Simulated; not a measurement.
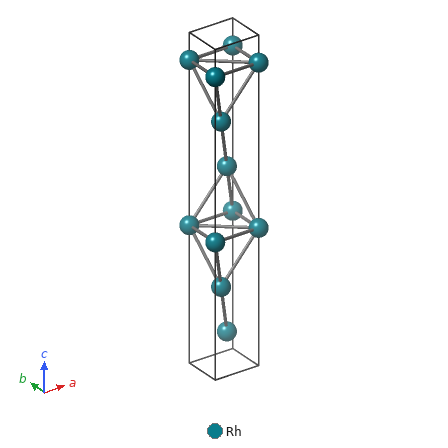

System: Rh, space group Fm-3m (No. 225). The picture shows the cell.

The given structure:
```xyz
6
Lattice="1.9150 -1.9150 0.0000 1.9150 0.0000 -1.9150 7.6599 7.6599 7.6599" Properties=species:S:1:pos:R:3 pbc="T T T"
Rh    3.1915   -0.6384   -0.6384
Rh    7.0214    7.0214    7.0214
Rh    3.1915    1.2765    1.2765
Rh    7.0214    3.1915    3.1915
Rh    3.1915    3.1915    3.1915
Rh    7.0214    5.1064    5.1064
```

Method: rigid slide of a crystal across a plane by tilting cell vector c, one fault a cell, unrelaxed, by plane-wave density functional theory with PAW datasets, free energies less that of the undisturbed cell; scalar-relativistic. Level: PBE, no spin polarisation.

wave cutoff 420 eV; k mesh 25×25×5; occupations Gaussian; smearing width 0.15 eV; k shift (0, 0, 0) (mesh steps); start relaxed; height of the cut 0 (fraction of cell vector c); slip vector (1, 0) (multiples of cell vectors a and b).

The points at slip 0.6 and 0.8 follow from computed ones by symmetry.

Predict the fault energy and shear traction against slip. The slip takes the values 0.0, 0.1, 0.2, 0.3, 0.4, 0.6, 0.8.

The highest fault energy among the points, a lower bound to the barrier to rigid slip along this vector, is 1300 mJ/m² at slip 0.4; no local minimum, hence no metastable fault, shows among the points. The shear traction goes from 0.00 GPa at slip 0.0 to −17.08 GPa at 0.8, not monotonically, with a high of 17.08 GPa at 0.2.

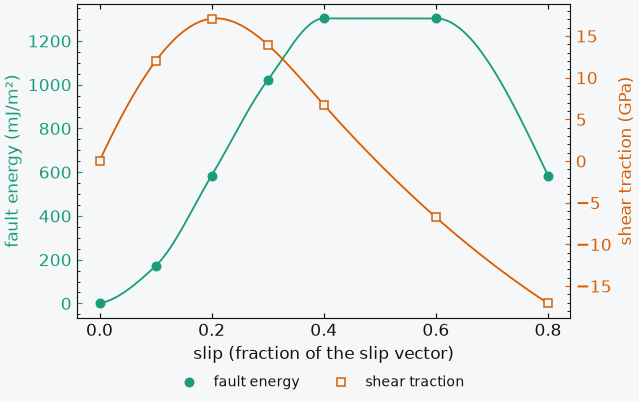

Timing: 5 of the runs behind this (PBE single point; inputs of 6 atoms) needed 36 s to 3 min of wall time each (median 2.7 min), on 2 threads of virtual AMD Turin (Zen 5). Launch command: `dft run input.yaml --threads 2 --pin off --max-ram 5120MiB --backend cpu --events-out ev --progress --plain --runs-dir out`. The hosts were shared with other jobs. The program was a development build.
